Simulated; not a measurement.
System: W.

Calculation: structures of one element relaxed from several starts, energies per atom over the lowest found; plane waves with PAW datasets, scalar-relativistic, 0 K, zero pressure, differences under 4 meV/atom not resolved, mostly without spin and no moment found where it was tried; k meshes differ from cell to cell, which blurs steps of a few meV. Level: r2SCAN.

- wave cutoff: 500 eV

The lowest cell of each common structure type is shown, the nine lowest types at most, among those that were run; symmetric cells are held by their symmetry and may be saddle points.

Describe the result: the energies of relaxed structures above the lowest found. The cases: omega; A15; fcc; beta-tin; 9R (Sm type); hcp; bcc; dhcp; simple hexagonal.

The lowest is bcc; among the types shown, next comes A15, from 110.8 meV/atom up. In rising order: bcc (0.0); A15 (110.8); dhcp (552.4); fcc (559.5) and 9R (Sm type) (560.7), within 4 of each other; hcp (573.7); omega (612.1); beta-tin (1219.2); simple hexagonal (1255.6), in meV/atom.

```csv
structure,energy above the lowest (meV/atom),volume per atom (Å³)
omega,612.1,16.29
A15,110.8,16.13
fcc,559.5,16.21
beta-tin,1219.2,17.33
9R (Sm type),560.7,16.27
hcp,573.7,16.30
bcc,0.0,15.91
dhcp,552.4,16.26
simple hexagonal,1255.6,17.17
```

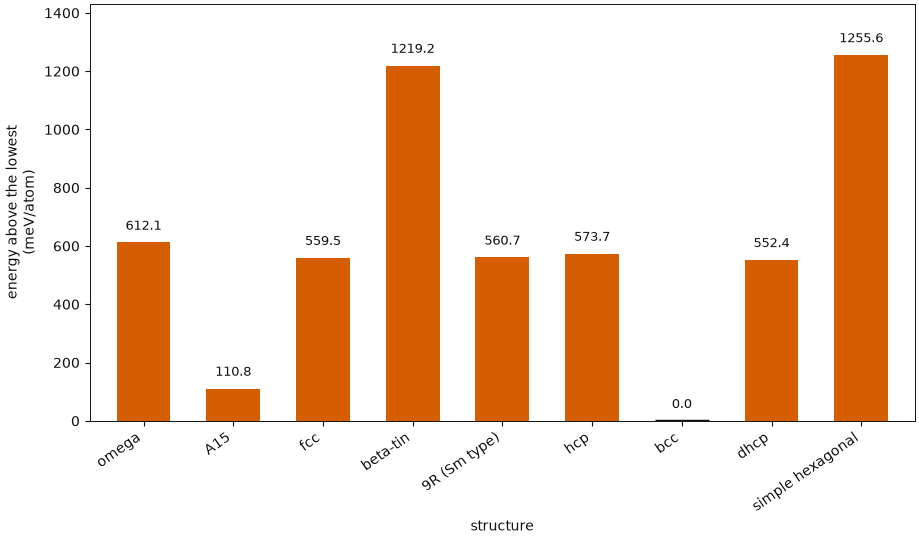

Note: the lowest cell of this level need not be the phase observed; 4 cells of other types, from 416 meV/atom up, lie in this range and aren't shown; no spin-orbit coupling, which matters for this element.

Time and hardware: 17 timed runs behind this (r2SCAN cell relaxation) took 17 s to 6.1 min of wall time each (median 88 s), on 1 to 4 threads (processor not recorded). The program was a development build.
